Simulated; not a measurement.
The coordinates of a crystal:

```cif
data_structure
_symmetry_space_group_name_H-M 'P 1'
_symmetry_Int_Tables_number 1
_cell_length_a 6.4476
_cell_length_b 6.4476
_cell_length_c 28.0334
_cell_angle_alpha 90.000
_cell_angle_beta 90.000
_cell_angle_gamma 120.000
_cell_volume 1009.26
loop_
_atom_site_label
_atom_site_type_symbol
_atom_site_fract_x
_atom_site_fract_y
_atom_site_fract_z
_atom_site_occupancy
N1 N 0.16667 0.33333 0.28497 1
N2 N 0.16667 0.83333 0.28497 1
N3 N 0.66667 0.33333 0.28497 1
N4 N 0.66667 0.83333 0.28497 1
Zr1 Zr 0.33333 0.16667 0.33192 1
Zr2 Zr 0.33333 0.66667 0.33192 1
Zr3 Zr 0.83333 0.16667 0.33192 1
Zr4 Zr 0.83333 0.66667 0.33192 1
N5 N 0.50000 0.50000 0.37887 1
N6 N 0.50000 0.00000 0.37887 1
N7 N 0.00000 0.50000 0.37887 1
N8 N 0.00000 0.00000 0.37887 1
Zr5 Zr 0.66631 0.33352 0.42758 1
Zr6 Zr 0.66618 0.83246 0.42759 1
Zr7 Zr 0.16718 0.33351 0.42760 1
Zr8 Zr 0.16676 0.83358 0.42728 1
N9 N 0.83164 0.66551 0.47315 1
N10 N 0.83363 0.16693 0.47313 1
N11 N 0.33397 0.66551 0.47314 1
N12 N 0.33400 0.16873 0.47314 1
Zr9 Zr 0.00110 0.50227 0.51860 1
Zr10 Zr 0.00002 0.99872 0.51825 1
Zr11 Zr 0.49974 0.49941 0.52198 1
Zr12 Zr 0.49911 0.99951 0.51801 1
C1 C 0.56472 0.50325 0.68882 1
C2 C 0.60531 0.44194 0.63883 1
O1 O 0.50479 0.53278 0.60363 1
H1 H 0.63466 0.42690 0.71503 1
H2 H 0.37313 0.43069 0.69571 1
H3 H 0.65774 0.69804 0.69430 1
H4 H 0.79684 0.51473 0.63079 1
H5 H 0.51335 0.24806 0.63238 1
H6 H 0.59571 0.71122 0.60311 1
```

> Summarise the structure in words.

The structure is one of Zr$_{12}$H$_{6}$C$_{2}$N$_{12}$O. Content of the cell: 12 Zr, 6 H, 2 C, 12 N, 1 O (Z = 1).

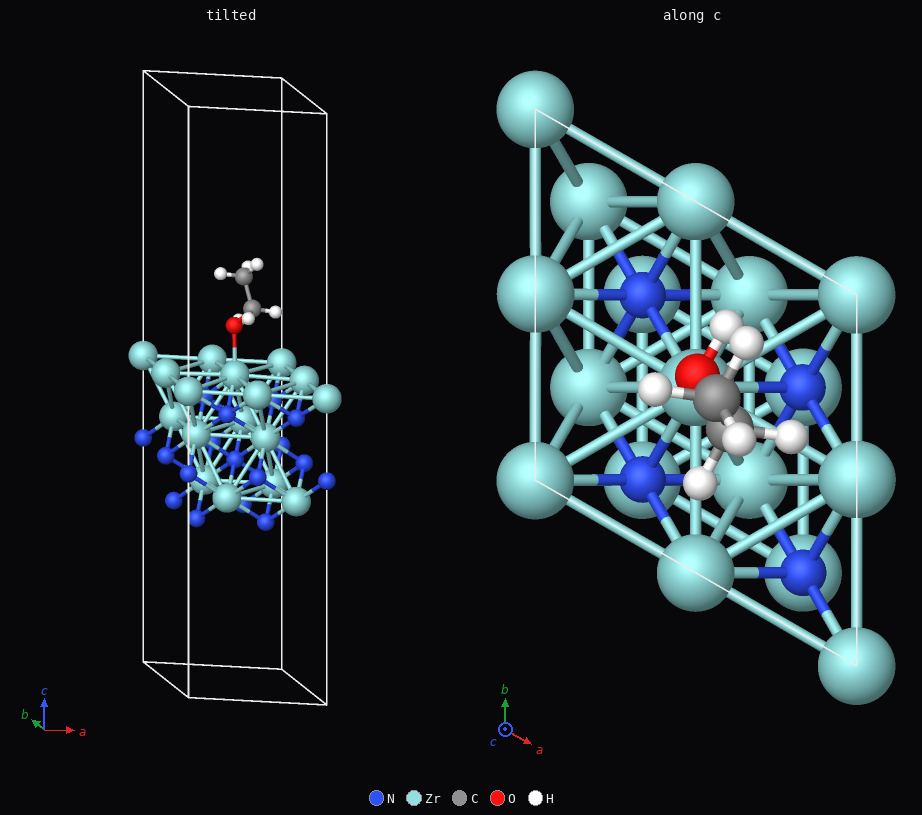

Crystal structure, ball-and-stick style, seen slightly off an axis and along the c axis. The edges of the simulation cell are marked. Colours: zirconium light teal, hydrogen white, carbon grey, nitrogen blue, oxygen red.

Provenance: a structure based on an entry of the Crystallography Open Database, from which, or from its relaxed cell, a slab was cut and an adsorbate added. The atoms were relaxed in a fixed cell with DFT PBE+D3(BJ), scalar-relativistic, plane waves, PAW, but for twelve held in place.

Some atoms or directions were held in place while the rest relaxed, and force components of up to 6.0 eV/Å remain.

Cost: the PBE+D3(BJ) relaxation behind this (33 atoms in its input) took 6 min on 4 threads of Intel Xeon 6975P-C (Granite Rapids), with a peak memory of 3.5 GiB. Command: `dft run input.yaml --threads 4 --pin off --max-ram 10240MiB --backend cpu --events-out ev --progress --plain --runs-dir out`. The host was shared with other jobs. The program was a development build.
